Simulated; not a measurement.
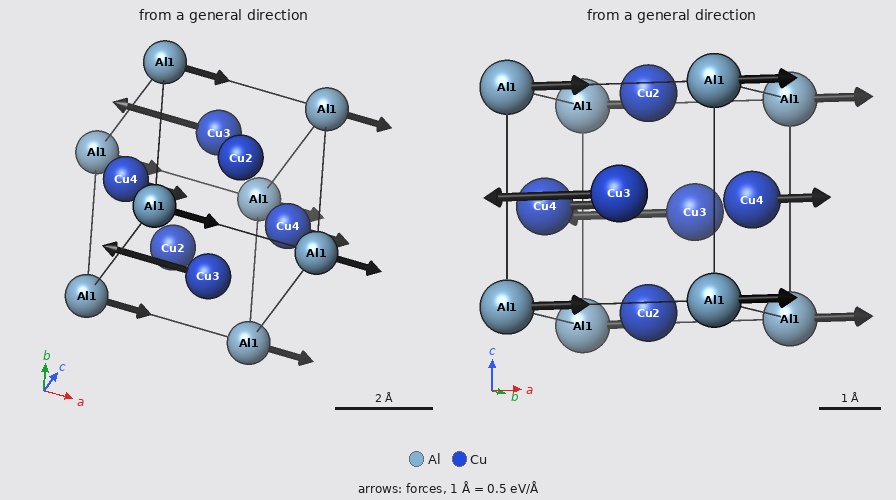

Structure drawing (spheres-only), viewed from two general directions. The box is the simulation cell; atoms on or close to its faces, edges and corners are drawn wherever they repeat. The arrows are the computed forces on the atoms.

System: AlCu$_{3}$. All computed values are from the program, DFT PBEsol, scalar-relativistic, plane waves, PAW. Settings: plane waves up to 420 eV, a 10×10×10 grid in reciprocal space, Gaussian smearing of 0.1 eV, no spin polarisation.

### Could this be the end point of a relaxation?

No. The atoms still feel forces of up to about 0.97 eV/Å, far above a usual threshold of 0.01 to 0.03 eV/Å.

### Which atom carries the strongest force?

Cu3, about 0.97 eV/Å.

It goes back to a structure listed in the Materials Project. The cell was then strained or its atoms displaced on purpose. It was run through an electronic-structure code as a DFT input.

Run time: the PBEsol single point behind this (4 atoms in its input) took 74 s (wall time) on one thread (processor not recorded). Command: `dft run input.yaml --threads 1 --pin off --max-ram 1331MiB --backend cpu --events-out ev --progress --plain --runs-dir out`. The program was a development build.
